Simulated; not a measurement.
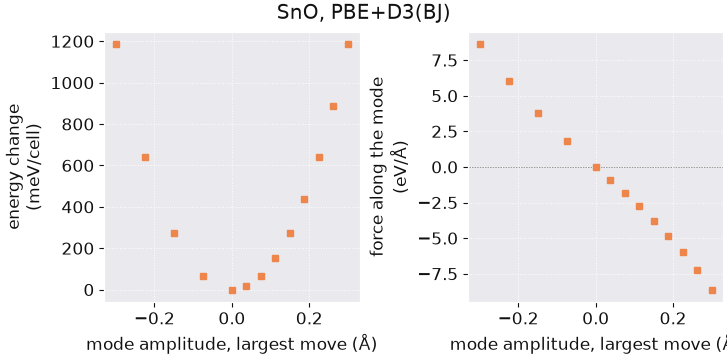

The plot gives the computed energy change and force along the mode against mode amplitude for SnO, space group P4/nmm (No. 129).

Structure:
```yaml
crystal:
  lattice:
    - [3.83710, 0.00000, 0.00000]
    - [0.00000, 3.83710, 0.00000]
    - [0.00000, 0.00000, 4.76213]
  atoms:
    - { symbol: Sn, position: [0.00000, 0.50000, 0.24324] }
    - { symbol: Sn, position: [0.50000, 0.00000, 0.75676] }
    - { symbol: O, position: [0.00000, 0.00000, 0.00000] }
    - { symbol: O, position: [0.50000, 0.50000, 0.00000] }
```

Displacement pattern for amplitude 1 (x, y, z for each atom, in the order of the cell):
```
atom      x     y     z
 Sn1  -0.02  0.00  0.00
 Sn2   0.02  0.00  0.00
  O3  -1.00  0.00  0.00
  O4   1.00  0.00  0.00
```

Method: a normal mode of the cell frozen into a crystal at growing amplitude, by plane-wave density functional theory with PAW datasets, free energies less that of the undisturbed cell; scalar-relativistic. Level: PBE with D3(BJ), no spin polarisation.

wave cutoff 420 eV; k mesh 12×12×10; occupations Gaussian; smearing width 0.15 eV; k shift (0, 0, 0) (mesh steps); start relaxed.

The points at mode amplitude −0.225, −0.075, 0.15 and 0.3 follow from computed ones by symmetry.

Is the given structure stable along this path?

Answer. Yes: the energy rises on both sides of the starting structure, which is therefore a minimum along this path.

How does the force along the mode vary with mode amplitude?

Answer. It falls from 8.6 eV/Å at mode amplitude −0.3000 Å to −8.6 eV/Å at 0.3000 Å, and changes sign near 0.000 Å.

What does the calculation give for the harmonic force constant k (E = k x²/2 near the start)?

Answer. 23.9 eV/Å².

What does the calculation give for the phonon wavenumber?

Answer. 450 cm⁻¹.

Run times: 9 of the runs behind this (PBE+D3(BJ) single point; inputs of 4 atoms) took 10 to 16 s of wall time each (median 14 s), on 2 threads of AMD EPYC 7R43 (Zen 3) or Arm Neoverse V1. Launch command: `dft run input.yaml --threads 2 --pin off --max-ram 5120MiB --backend cpu --events-out ev --progress --plain --runs-dir out`. The hosts were shared, so the times are rough. The program was a development build.
